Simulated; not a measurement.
Cell and atoms:

```xyz
12
Lattice="3.6991 0.0000 0.0000 -1.8495 3.2035 0.0000 0.0000 0.0000 18.6232" Properties=species:S:1:pos:R:3 pbc="T T T"
Sr    0.0000    0.0000   14.1770
Sr    0.0000    2.1357   16.8616
H     0.0000    0.0000    0.0000
N     1.8495    1.0678   15.5193
Sr    1.8495    1.0678    1.7616
Sr    0.0000    0.0000    4.4462
H     1.8495    1.0678    6.2077
N     0.0000    2.1357    3.1039
Sr    0.0000    2.1357    7.9693
Sr    1.8495    1.0678   10.6539
H     0.0000    2.1357   12.4155
N     1.8495    3.2035    9.3116
```

> Say what kind of structure these coordinates give.

The stoichiometry is Sr₂HN. The lattice is rhombohedral (trigonal R) and the space group R-3m (No. 166). With Z = 3, the cell contains 6 Sr, 3 H, 3 N. Sr bonds to three N and three H in a distorted octahedral arrangement (2.52 Å to N, 2.77 Å to H). Each H has six Sr in a distorted octahedral arrangement at 2.77 Å. The N atoms are each bonded to six Sr in an octahedral arrangement at 2.52 Å. The bonds build a three-dimensional framework.

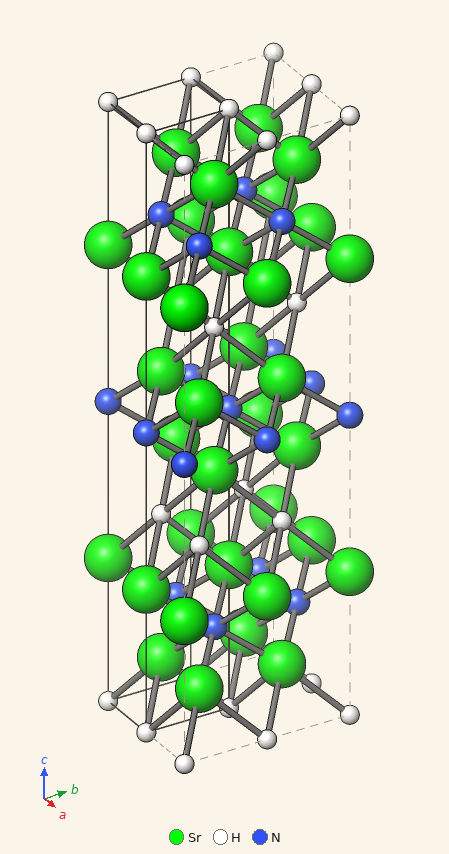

Crystal structure, ball-and-stick style, seen slightly off an axis. The picture spans 2×2×1 cells, one conventional unit cell being drawn with solid lines.

Its origin is a structure listed in the Materials Project. The cell was then strained or its atoms displaced on purpose. A calculation with the program used it as input.

Run time: the PBEsol single point behind this (4 atoms in its input) needed 5.3 s (wall time) on one thread (processor not recorded). Launch command: `dft run input.yaml --threads 1 --pin off --max-ram 1228MiB --backend cpu --events-out ev --progress --plain --runs-dir out`. The program was a development build.
